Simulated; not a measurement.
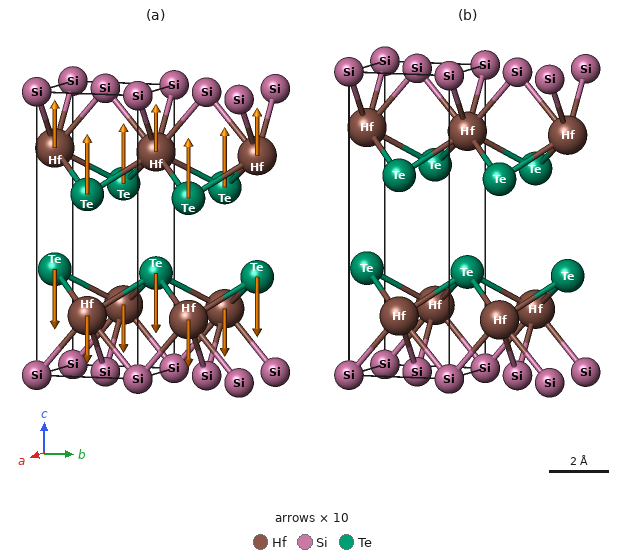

The structure of solid HfSiTe (set up in P4/nmm) before (left) and after (right) a relaxation, at one scale. The orange arrows give the displacements (the part carried along by the change of the cell is left out), magnified 10 times.

A ball-and-stick model of the cell of the calculation, repeated 1 × 2 × 1 with one cell outlined, seen slightly off an axis.

The start goes back to a measured structure.

These are results of DFT, PAW plane waves, PBE, not measurements. (plane-wave cutoff 420 eV; k-point mesh 9 × 9 × 4; occupations fermi dirac; smearing width 0.1 eV; no spin polarisation; cell and atoms relaxed; force threshold 0.03 eV/Å; at most 60 steps)

**Describe what moved and what it gained.**

After 5 accepted moves (7 points after the start) the energy has fallen by 8.9 meV per atom. The largest force component goes from 0.33 to 0.0082 eV/Å. Pressure: −0.99 GPa at the start and −0.01 GPa at the end. The line search rejected the trial step at point 1 of the run, counted from 0. The SCF was repeated once at an unchanged geometry on a basis and grid sized afresh for the cell, which shifted the energy by 0.3 meV per atom at most. The largest moves relative to the cell, 0.21 Å, are those of Te atoms. By element the largest moves are Te 0.21 Å, Hf 0.17 Å. Si stays in place. The volume changes by +5.2 %, with a = b 3.690 → 3.659 Å (−0.8 %), c 9.784 → 10.470 Å (+7.0 %). Among the contacts that change: Hf–Si 2.813 → 2.789 Å, Hf–Te 2.938 → 2.943 Å. Among the angles between lasting bonds that change: Hf–Te–Hf 125.3° → 123.1°. The space group stays P4/nmm (No. 129).

Cost: the run behind this (6 atoms in its input) took 93 s of wall time on 2 threads of Intel Xeon 6975P-C (Granite Rapids). Launch command: `dft run input.yaml --threads 2 --pin off --max-ram 3584MiB --backend cpu --events-out ev --progress --plain --runs-dir out`. The host was shared with other jobs. The program was a development build.
